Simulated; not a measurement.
Start from this file.

```yaml
crystal:
  lattice:
    - [3.56023, 0.00000, 0.00000]
    - [-1.78012, 3.08325, 0.00000]
    - [0.00000, 0.00000, 17.52406]
  atoms:
    - { symbol: Te, position: [0.33028, 0.66055, 0.39786] }
    - { symbol: Te, position: [0.33028, 0.66055, 0.60214] }
    - { symbol: Mo, position: [0.00000, 0.00000, 0.49906] }
```

### Characterise the structure given above.

The stoichiometry is Te₂Mo. The cell holds 3 atoms (2 Te, 1 Mo), Z = 1. Each Te has three Mo in a trigonal pyramidal arrangement at 2.70 to 2.74 Å. The Mo atoms are each bonded to six Te in a trigonal prismatic arrangement at 2.70 to 2.74 Å. The contacts within bonding distance build Te2Mo layers parallel to (001).

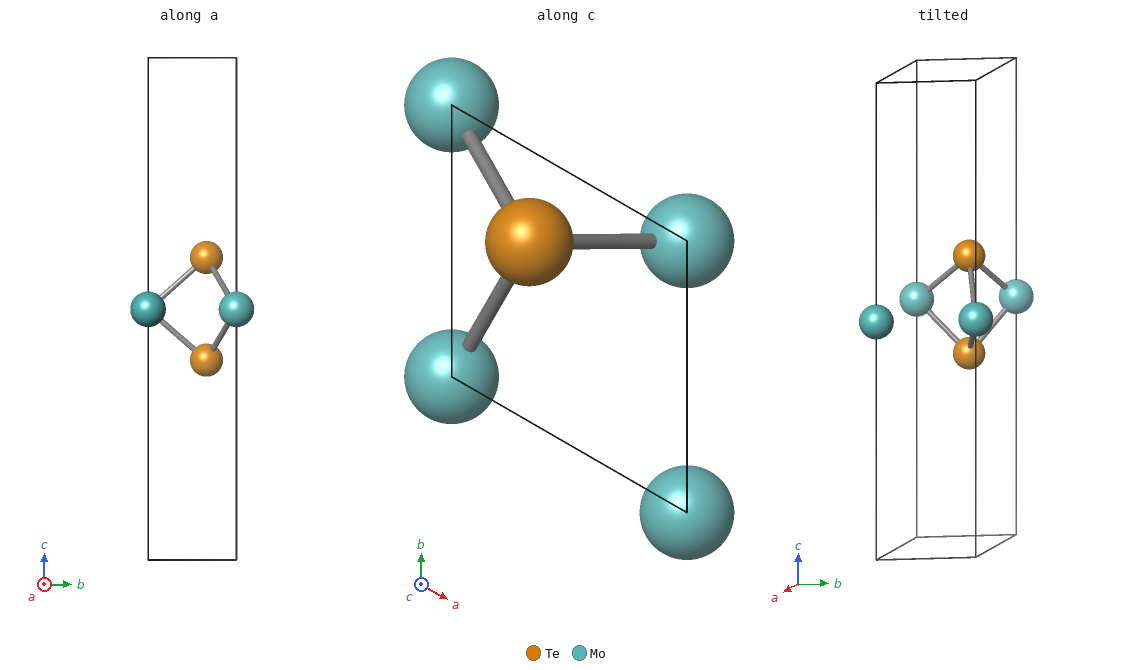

View along the a axis, along the c axis and slightly off an axis, drawn as a ball-and-stick model. Thin lines show the simulation cell, with boundary atoms drawn in all their periodic places. Colours: tellurium orange, molybdenum teal.

Provenance: a structure listed in the Materials Project. The cell was then strained or its atoms displaced on purpose. The program was used for an electronic-structure calculation on it.

Cost: the LDA single point behind this (3 atoms in its input) took 2.4 s (wall time) on one thread of Intel Xeon Platinum 8488C (Sapphire Rapids), with a peak memory of 0.38 GiB. The command was `dft run input.yaml --threads 1 --pin off --max-ram 2560MiB --backend cpu --events-out ev --progress --plain --runs-dir out`. The host was shared, so the time is rough. The program was a development build.
